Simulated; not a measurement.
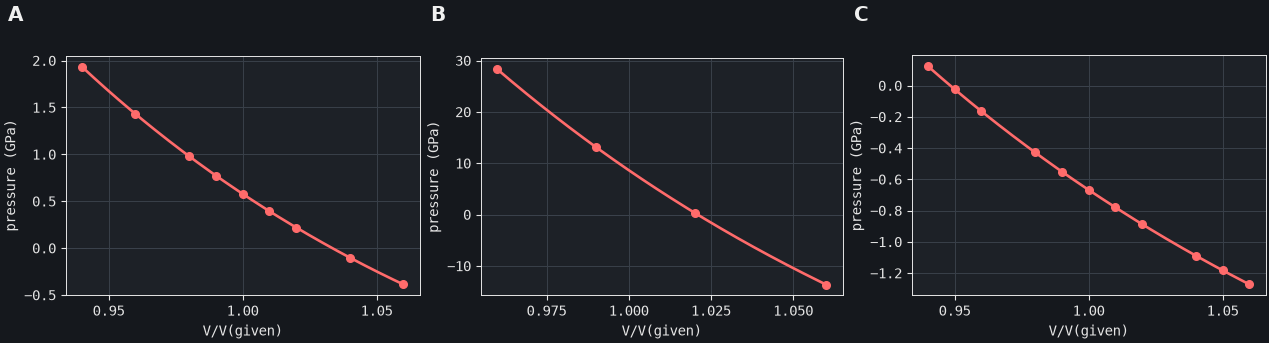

Each panel shows the pressure against V/V(given) for one of these solids: KCl, Fm-3m (No. 225), 31.4 Å³/atom; Li, Fm-3m (No. 225), 21.4 Å³/atom; Os, P6_3/mmc (No. 194), 14.0 Å³/atom.

Computed with an electronic-structure code: periodic Kohn-Sham DFT of a crystal at fixed atoms, scaled to the stated factor times the given cell; pressure positive in compression. Level: PBE.

Q: Match the panels to the solids.

A: A is KCl (pressure from −0.388 GPa to 1.934 GPa); B is Os (pressure from −13.6 GPa to 28.3 GPa); C is Li (pressure from −1.273 GPa to 0.124 GPa).

For Os, limits of the calculation: field gradient without spin-orbit coupling on heavy atoms; no gap: field gradients move with the k mesh; no spin-orbit coupling on heavy atoms; the atomic fractions, and in a volume scan the shape, are frozen while scaling, which makes layered, chain and framework solids too stiff.

Timing: 24 timed runs behind this took 0.92 to 16 s of wall time each (median 2.5 s), on one thread of various Arm Neoverse and Intel Xeon processors. The hosts were shared with other jobs. The program was a development build.
